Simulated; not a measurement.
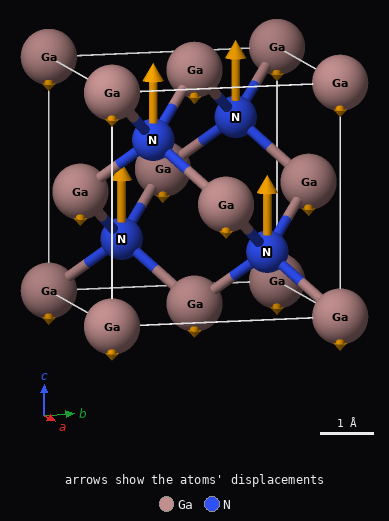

One vibrational mode of a crystal of GaN relaxed at 3 GPa at the zone centre. The orange arrows are the displacements of the atoms (eigenvector over the root of the mass), of arbitrary overall length and sign. Style: ball-and-stick. Shown: the conventional cell (4 times the calculation's cell), slightly off an axis. Lengths and directions refer to the drawn axes.

The calculation used an electronic-structure code, DFT PBE, scalar-relativistic, plane waves, PAW.

Input file:
```yaml
crystal:
  lattice:
    - [0.0, 2.2615593926, 2.2615593926]
    - [2.2615593926, 0.0, 2.2615593926]
    - [2.2615593926, 2.2615593926, 0.0]
  atoms:
    - { symbol: Ga, position: [0.0, 0.0, 0.0] }
    - { symbol: "N", position: [0.75, 0.75, 0.75] }
basis:
  ecutwfc: 420
kpoints:
  mp_grid: { grid: [10, 10, 10] }
hamiltonian:
  xc: pbe
scf:
  occupations: { method: fixed }
output:
  eigenvalues: true
phonons:
  method: dfpt
  dielectric: true
  rigid_motions: translations
  eigenvectors: true
```

Command:
```bash
dft run input.yaml --threads 1 --pin off --max-ram 3072MiB --backend cpu --events-out ev --progress --plain --runs-dir out
```

Frequencies are those without the non-analytic (LO–TO) term.

Q: Describe the mode and give its frequency.

A: This is the T₂ mode (triply degenerate; one member of the set is drawn) at 530 cm⁻¹, the only optical level, infrared- and Raman-active by symmetry. The N sublattice moves against the Ga sublattice, along c; the kinetic energy is shared as N 83 %, Ga 17 %. Its infrared intensity is 43 (D/Å)²/amu for the set. The value is the transverse one; the longitudinal partner lies at 705 cm⁻¹.

Cost: the PBE phonon run behind this took 55 s (wall time) on one thread of Arm Neoverse V1, with a peak memory of 0.53 GiB. The host was shared with other jobs. The program was a development build.
